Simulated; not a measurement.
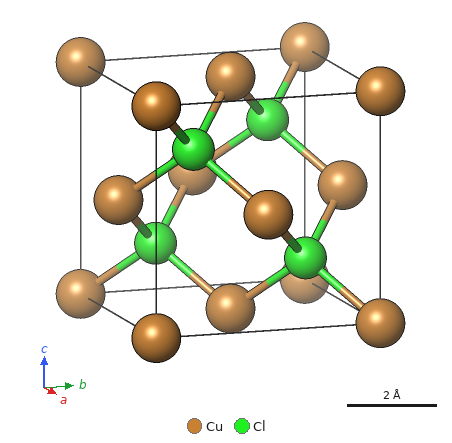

Drawn in the ball-and-stick manner and seen slightly off an axis. The edges of the conventional unit cell are marked. Cell: a = 5.36 Å, b = 5.36 Å, c = 5.36 Å, α = 90.00°, β = 90.00°, γ = 90.00°.

Source of the structure: a structure as deposited in the Crystallography Open Database. Earlier steps of the study, as a rule a relaxation of our own, may have changed the cell and positions, so they can lie some per cent off the listed ones. A calculation with the program used it as input.

### Characterise what is shown.

Composition: CuCl. The atoms follow space group F-43m (No. 216); the Bravais lattice is face-centred cubic. This arrangement goes by the name zinc blende (sphalerite type). It has 8 atoms to the cell (4 Cu, 4 Cl). The coordination shell of Cu holds four Cl in a tetrahedral arrangement at about 2.3 Å. Cl sits among four Cu in a tetrahedral arrangement at about 2.3 Å. The bonds build a three-dimensional framework.

Level of theory and settings: DFT r2SCAN, scalar-relativistic, plane waves, PAW, a kinetic-energy cutoff of 500 eV, k-points about 0.17 Å⁻¹ apart, Gaussian smearing of 0.05 eV, no spin polarisation.

### Is the electronic structure metallic or gapped?

A semiconductor at this level, with a gap of 0.97 eV, direct.

### What net charge does each kind of atom have (Bader)?

Cu +0.65 e; Cl -0.65 e.

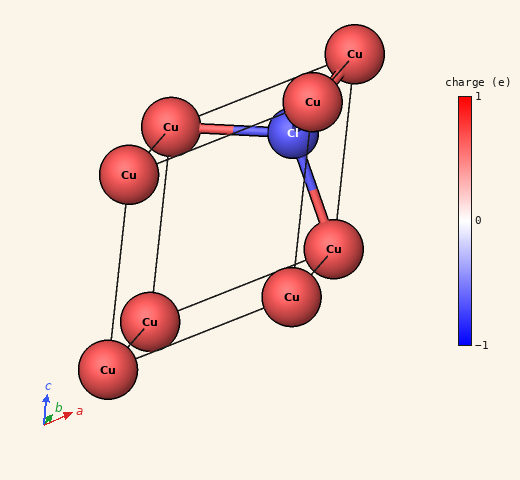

The atoms coloured by those charges. The run's cell of 2 atoms is drawn, so axes and origin can differ from the first picture.

### Can this geometry be taken as optimised?

Yes. All forces vanish to within 0.01 eV/Å. The pressure is 0.0 GPa, close to zero.

Time and hardware: the r2SCAN single point behind this (2 atoms in its input) took 7.7 s of wall time on 4 threads of Intel Xeon 6975P-C (Granite Rapids), with a peak memory of 0.57 GiB. The command was `dft run input.yaml --threads 4 --pin off --max-ram 7168MiB --backend cpu --events-out ev --progress --plain --runs-dir out`. The host was shared, so the time is rough. The program was a development build.
